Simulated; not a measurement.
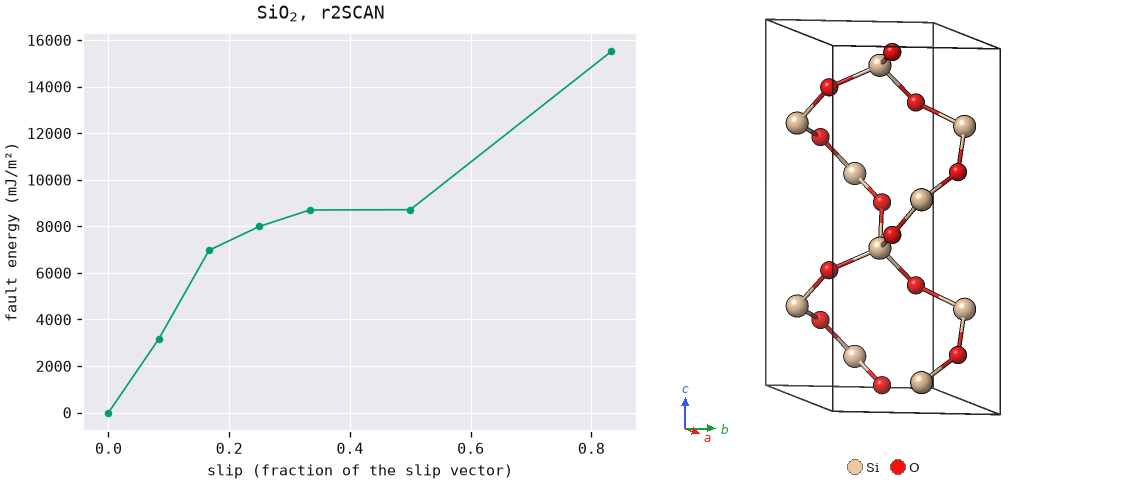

Method: rigid slide of a crystal across a plane by tilting cell vector c, one fault a cell, unrelaxed, by plane-wave density functional theory with PAW datasets, free energies less that of the undisturbed cell; scalar-relativistic. Level: r2SCAN, no spin polarisation.

| setting | value |
| --- | --- |
| wave cutoff | 500 eV |
| k mesh | 5×5×2 |
| occupations | Gaussian |
| smearing width | 0.05 eV |
| k shift | (0, 0, 0) (mesh steps) |
| start | relaxed |
| height of the cut | 0 (fraction of cell vector c) |
| slip vector | (1, 1) (multiples of cell vectors a and b) |

The given structure:
```xyz
18
Lattice="0.0000 4.9218 0.0000 -4.2625 2.4609 0.0000 0.0000 0.0000 10.8337" Properties=species:S:1:pos:R:3 pbc="T T T"
Si   -2.2629    1.3070    6.3196
Si   -2.2629    1.3070    0.9028
Si    0.0000    2.3094    8.1253
Si    0.0000    2.3094    2.7084
Si   -1.9995    3.7679    9.9309
Si   -1.9995    3.7679    4.5140
O    -0.6156    3.2439    9.2913
O    -0.6156    3.2439    3.8744
O    -3.1167    3.8337    8.7649
O    -3.1167    3.8337    3.3481
O    -1.1457    1.3728    7.4856
O    -1.1457    1.3728    2.0688
O    -2.5009    2.7676    5.6801
O    -2.5009    2.7676    0.2633
O    -3.6469    5.7048    6.9593
O    -3.6469    5.7048    1.5424
O    -1.7615    5.2285   10.5704
O    -1.7615    5.2285    5.1536
```

Caption: Fault energy against slip for SiO₂, space group P3_121 (No. 152). The cell is drawn beside the plot.

The highest fault energy among the points, a lower bound to the barrier to rigid slip along this vector, is 15500 mJ/m² at slip 0.833; no local minimum, hence no metastable fault, shows among the points.

Caveats: atoms far too close at some points of the scan; gap closes along the scan on a mesh chosen for the insulator; odd k mesh can miss points on the zone edge.

Run times: 7 of the runs behind this (r2SCAN single point; inputs of 18 atoms) needed 40 to 58 s of wall time each (median 47 s), on 2 threads of AMD EPYC 7R43 (Zen 3) or Arm Neoverse N1. Launch command: `dft run input.yaml --threads 2 --pin off --max-ram 5120MiB --backend cpu --events-out ev --progress --plain --runs-dir out`. The hosts were shared, so the times are rough. The program was a development build.
